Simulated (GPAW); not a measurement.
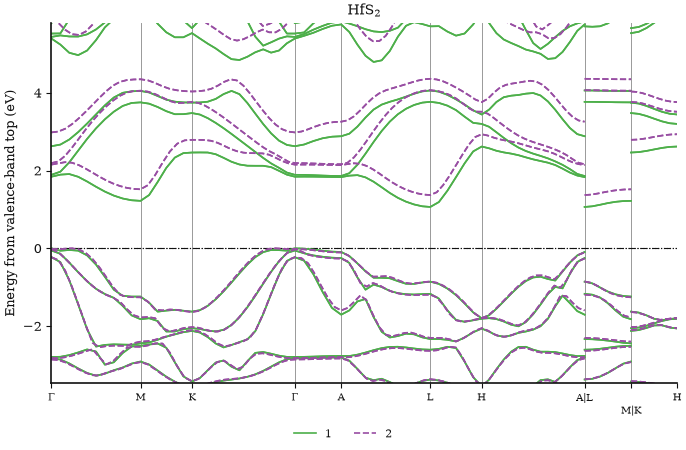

Band structures of CdI2-type HfS$_{2}$, space group P-3m1 (No. 164), 3 atoms in the cell (a = 3.640 Å, c = 6.056 Å (hexagonal axes)), by two methods on the same cell. Each is counted from its own valence-band top.

Which curve is which? The methods: MS2+SOC, C09-vdW+SOC.

1 is C09-vdW+SOC; 2 is MS2+SOC. C09-vdW+SOC gives a gap of 1.06 eV along the path and MS2+SOC gives a gap of 1.37 eV along the path.

Settings. C09-vdW+SOC: GPAW PAW data sets (gpaw-data 1.2.1), spin-orbit coupling, no magnetisation, 6×6×3 k mesh, 600 eV cutoff, Fermi-Dirac smearing of 0.05 eV (GPAW). MS2+SOC: GPAW PAW data sets (gpaw-data 1.2.1), spin-orbit coupling, no magnetisation, 6×6×3 k mesh, 600 eV cutoff, Fermi-Dirac smearing of 0.05 eV (GPAW 26.7.0).

Spin-orbit coupling was added after a scalar SCF, so levels and gaps hold it while energy, forces, pressure and moments don't. This program's spin-orbit splittings come out too wide for heavy elements. The PAW data sets were made with another functional. LDA, GGA and most meta-GGA functionals understate gaps. The cell is a database's computed one.

Wall time of the runs with 3 atoms in the input: C09-vdW band structure, 63 s on one thread of Intel Xeon Platinum 8488C (Sapphire Rapids); MS2 band structure, 2.5 min on one thread of Intel Xeon 6975P-C (Granite Rapids). The times give a sense of scale, and aren't a controlled comparison. The hosts were shared, so the times are rough.
